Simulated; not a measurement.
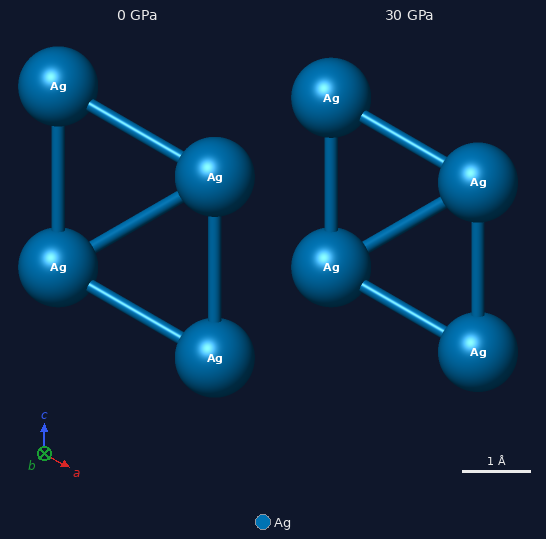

A crystal of Ag (set up in Im-3m), relaxed (cell and atoms) at several target pressures. The picture shows the first and the last member. The picture is a ball-and-stick view of the cell of the calculation, seen along the b axis.

Computed with an electronic-structure code: PBE, built-in PAW. Settings: plane-wave cutoff 420 eV; k-point mesh 11 × 11 × 11; occupations fermi-dirac; smearing width 0.05 eV; no spin polarisation; cell and atoms relaxed; force threshold 0.01 eV/Å.

```json
{"pressure (GPa)": "0", "volume (Å³/atom)": "17.988", "a (Å)": "2.859"}
{"pressure (GPa)": "2", "volume (Å³/atom)": "17.612", "a (Å)": "2.839"}
{"pressure (GPa)": "5", "volume (Å³/atom)": "17.134", "a (Å)": "2.813"}
{"pressure (GPa)": "10", "volume (Å³/atom)": "16.486", "a (Å)": "2.777"}
{"pressure (GPa)": "20", "volume (Å³/atom)": "?", "a (Å)": "?"}
{"pressure (GPa)": "30", "volume (Å³/atom)": "14.813", "a (Å)": "2.680"}
```

Question: One row is withheld. What does the calculation give there?

Answer: Murnaghan's form V = V₀(1 + B′P/B₀)^(−1/B′), with V₀ = 17.988 Å³ from the row at zero pressure, fits the other rows with B₀ = 91.0 GPa and B′ = 5.05 (largest miss 0.005 Å³). At 20 GPa it gives 17.988 × (1 + 5.05 × 20/91.0)^(−1/5.05) = 15.516 Å³ per atom. The calculation gives 15.521 Å³/atom (a = 2.722 Å). The estimate is 0.005 Å³/atom too low. From the first member to the last: Ag–Ag 2.859 → 2.680 Å.

The whole series:

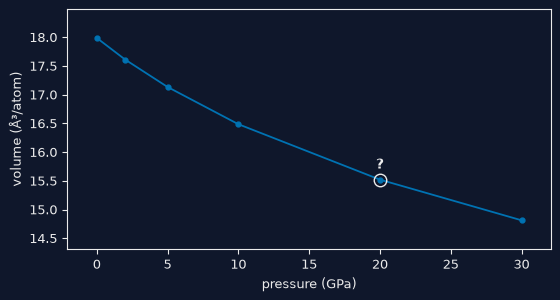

Whether another phase lies lower wasn't checked.

Cost: 6 timed runs behind this (PBE cell relaxation) needed 1.6 to 2.4 s of wall time each (median 2 s), on 2 threads of Arm Neoverse V2. Launch command: `dft run input.yaml --threads 2 --pin off --max-ram 5632MiB --backend cpu --events-out ev --progress --plain --runs-dir out`. The hosts were shared, so the times are rough. The program was a development build.
